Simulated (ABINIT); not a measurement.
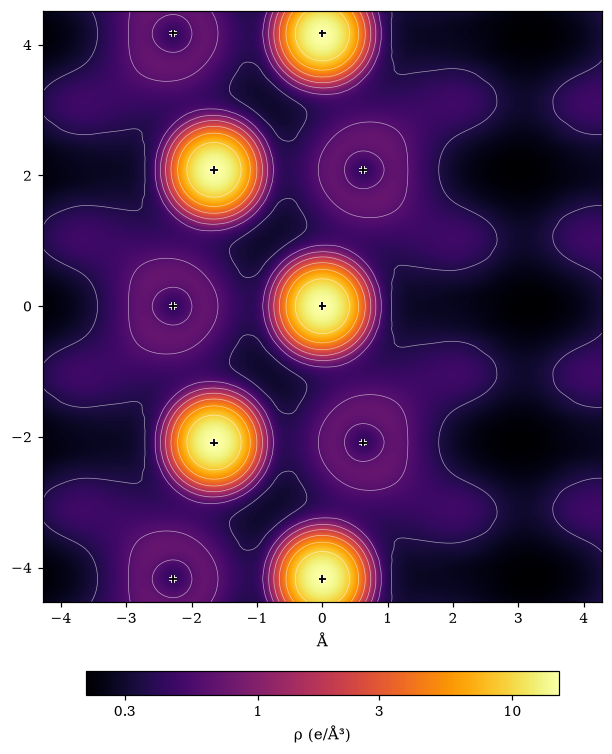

The valence electron density on a plane through atoms (crosses mark nuclei in the plane).

Computed with Kohn-Sham DFT of a periodic cell, PBEsol, JTH PAW PBE v2.0 in ABINIT.

Candidates:
A. CrB, a = 2.97 Å, b = 7.86 Å, c = 2.93 Å, α = 90.00°, β = 90.00°, γ = 90.00°. Space group Cmcm; computed pressure about −14 GPa in this cell; spin-polarised.
B. CuO, a = 4.69 Å, b = 3.43 Å, c = 5.13 Å, α = 90.00°, β = 99.65°, γ = 90.00°. Space group Cc; not relaxed (largest force 0.8 eV/Å); computed pressure about −2 GPa in this cell.

> Which system is this?

Candidate A: CrB on the (101) plane of the conventional cell, which holds Cr and B. Cr–B (2.18 Å): the density is about 0.49 e/Å³ at the midpoint. Cr–B (2.28 Å): ρ is about 0.41 e/Å³ halfway.

Of two timed runs behind this (PBEsol single point; inputs of 4 atoms), the shorter took 6.6 min of wall time and the longer 11 min, on one thread of Arm Neoverse V1. Launch command: `abinit run.abi > log 2>&1`. The hosts were shared with other jobs.
